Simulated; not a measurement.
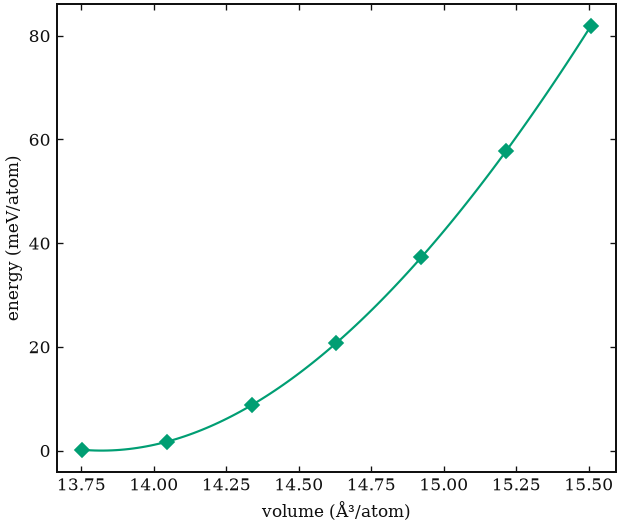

The picture above shows the energy against volume.

Method: all-electron LAPW DFT, no spin polarisation; energies at scaled volumes of the given cell, shape and fractions fixed, counted from the fit's minimum, third-order Birch-Murnaghan fit. Level: LDA.

Question: For which of these solids was it computed?
A. ZrS₂, P-3m1 (No. 164)
B. P, R-3m (No. 166)
C. TiSi, Cmmm (No. 65)

Answer: C, TiSi: energy from 0.16 meV/atom to 81.93 meV/atom, V0 13.82 Å³/atom, B0 154 GPa. The others give: ZrS₂, energy from 0.65 meV/atom to 76.80 meV/atom, V0 22.59 Å³/atom, B0 99.4 GPa; P, energy from 0.23 meV/atom to 37.10 meV/atom, V0 15.62 Å³/atom, B0 95.3 GPa.

For P, limits of the calculation: the atomic fractions, and in a volume scan the shape, are frozen while scaling, which makes layered, chain and framework solids too stiff.

For TiSi, limits of the calculation: the atomic fractions, and in a volume scan the shape, are frozen while scaling, which makes layered, chain and framework solids too stiff.

For ZrS₂, limits of the calculation: the atomic fractions, and in a volume scan the shape, are frozen while scaling, which makes layered, chain and framework solids too stiff.

Cost: 3 timed runs behind this (LDA equation of state; inputs of 2 to 3 atoms) needed 59 s to 1.7 min of wall time each, on 1 to 2 threads of various AMD EPYC, Arm Neoverse and Intel Xeon processors. The hosts were shared with other jobs. The program was a development build.
